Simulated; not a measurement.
Take the following structure.

```
CELL_PARAMETERS angstrom
6.55095 0.00000 0.00000
-3.27547 5.67329 0.00000
0.00000 0.00000 3.32648
ATOMIC_POSITIONS crystal
O 0.50000 0.00000 0.00000
La 0.33333 0.66667 0.49976
La 0.66667 0.33333 0.50024
O 0.50000 0.50000 0.00000
O 0.00000 0.50000 0.00000
```

Interpret the file: composition, symmetry and coordination.

The stoichiometry is La2O3. Within 0.01 Å the space group is P6/mmm (No. 191), primitive hexagonal. Content of the cell: 2 La, 3 O (Z = 1). O bonds to four La in a distorted square planar arrangement at 2.52 Å. The coordination shell of La holds six O in a trigonal prismatic arrangement at 2.52 Å. The bonds build a three-dimensional framework.

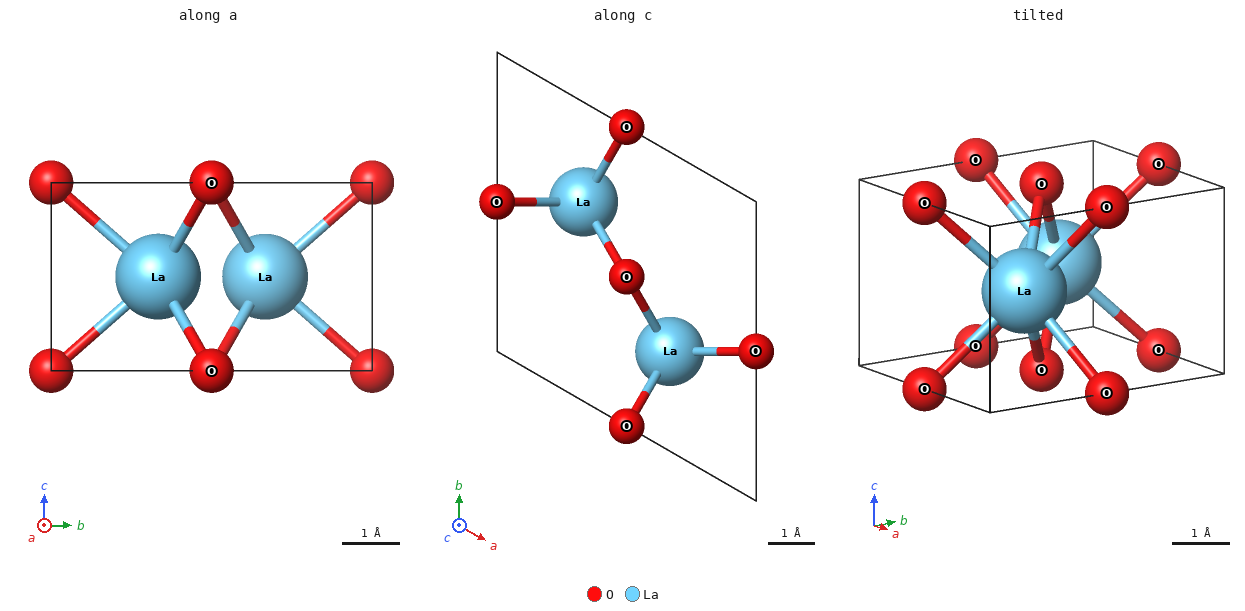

Ball-and-stick model, viewed along the a axis, along the c axis and slightly off an axis. The lines enclose the unit cell; boundary atoms appear with their images.

Source of the structure: a structure based on an entry of the Crystallography Open Database. It was relaxed at fixed volume with DFT PBE, spin-orbit coupling, plane waves, PAW.

At this level of theory the cell isn't at rest (stretched, at -5 GPa), so its distances can differ from those at equilibrium, the more so the softer the solid.

Time and hardware: the PBE fixed-volume relaxation with spin-orbit coupling behind this (5 atoms in its input) took 32 s of wall time on 4 threads of AMD EPYC 7R43 (Zen 3), with a peak memory of 1 GiB. Launch command: `dft run input.yaml --threads 4 --pin off --max-ram 8192MiB --backend cpu --events-out ev --progress --plain --runs-dir out`. The host was shared, so the time is rough. The program was a development build.
